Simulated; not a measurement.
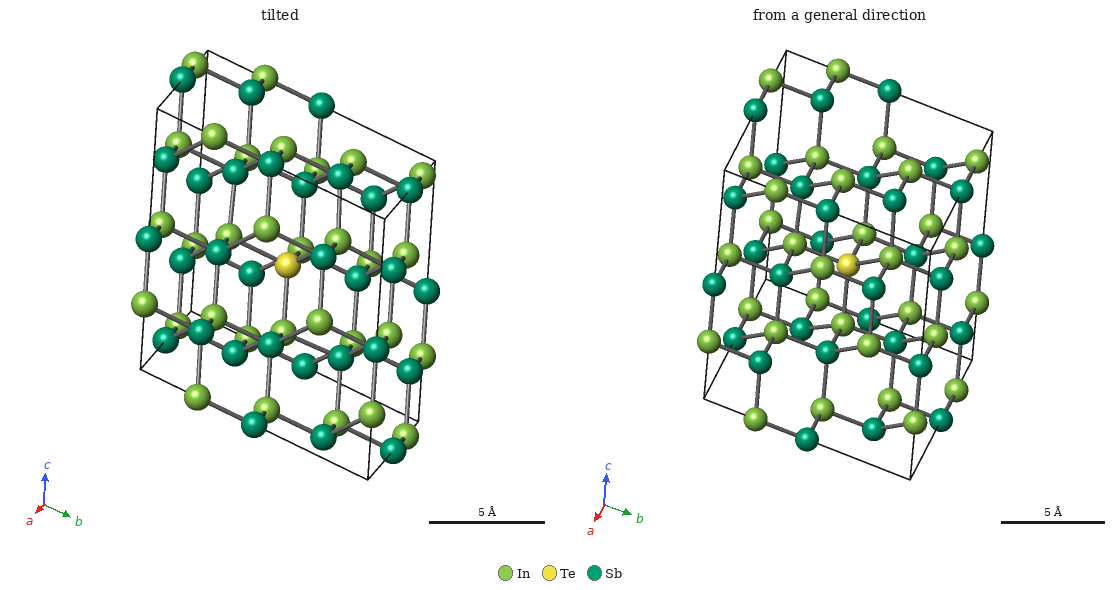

This ball-and-stick model is shown slightly off an axis and from a general direction. The supercell is drawn as a box. The host is InSb, in a cell of 32 sites, and the cell is neutral.

**What imperfection does the supercell contain?**

Tellurium on an antimony site (a substitutional impurity). It is bonded to four In in a tetrahedral arrangement at about 3.0 Å.

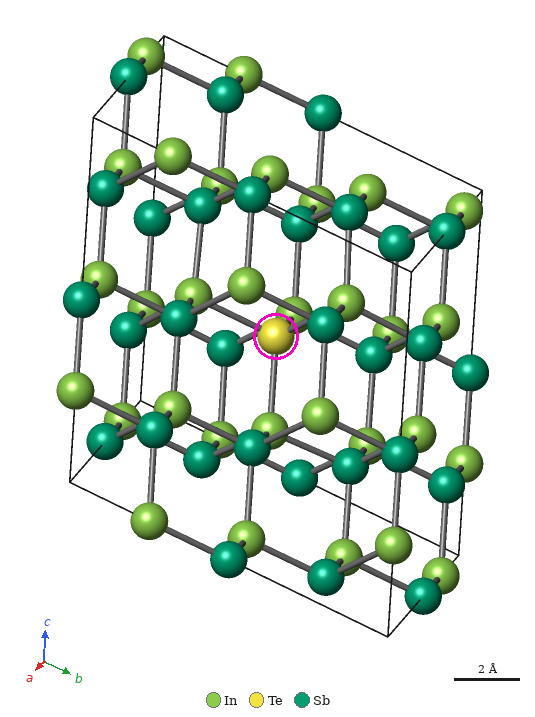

The same cell with a ring at the defect's site.

The atoms were relaxed in the host's cell with DFT PBE, scalar-relativistic, plane waves, PAW.

The PBE relaxation behind this (32 atoms in its input) took 4.9 min on 4 threads of Arm Neoverse V1, with a peak memory of 5 GiB. The machine was shared, so the time is rough. The program was a development build.
